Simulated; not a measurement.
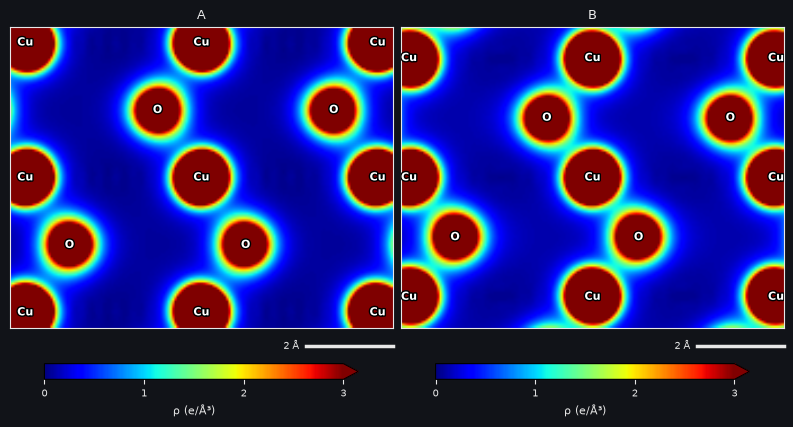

Cu2O. The valence electron density of two cells that differ in size and shape, on the (11̄0) plane of each (indices in the axes of the calculation cell), at one length scale and on one colour scale: A has 13.0 Å³ an atom and B 10.6.

Space group P4₂/nnm; computed without spin polarisation.

All numbers below come from DFT PBEsol, scalar-relativistic, plane waves, PAW.

The larger cell:

```
Cu O
1.0
     4.39125    0.00000    0.00000
     0.00000    4.39125    0.00000
     0.00000    0.00000    4.05346
Cu O
4 2
Cartesian
  1.0978 1.0978 1.0134
  1.0978 3.2934 3.0401
  3.2934 3.2934 1.0134
  3.2934 1.0978 3.0401
  0.0000 0.0000 0.0000
  2.1956 2.1956 2.0267
```

The smaller cell: a = 3.885 Å, b = 3.885 Å, c = 4.222 Å, α = 90.00°, β = 90.00°, γ = 90.00°.

### What changes from the larger cell to the smaller?

From the larger cell to the smaller, the shortest Cu–O contact goes from 1.85 to 1.73 Å, and the density at its midpoint from 0.81 to 1.1 e/Å³; the pressure goes from −4.8 to 32 GPa; the Kohn–Sham gap goes from 0.35 eV to metallic.

Of two timed runs behind this (PBEsol single point; inputs of 6 atoms), the shorter took 9.5 s of wall time and the longer 12 s, on 2 threads of Arm Neoverse V1. The hosts were shared, so the times are rough. The program was a development build.
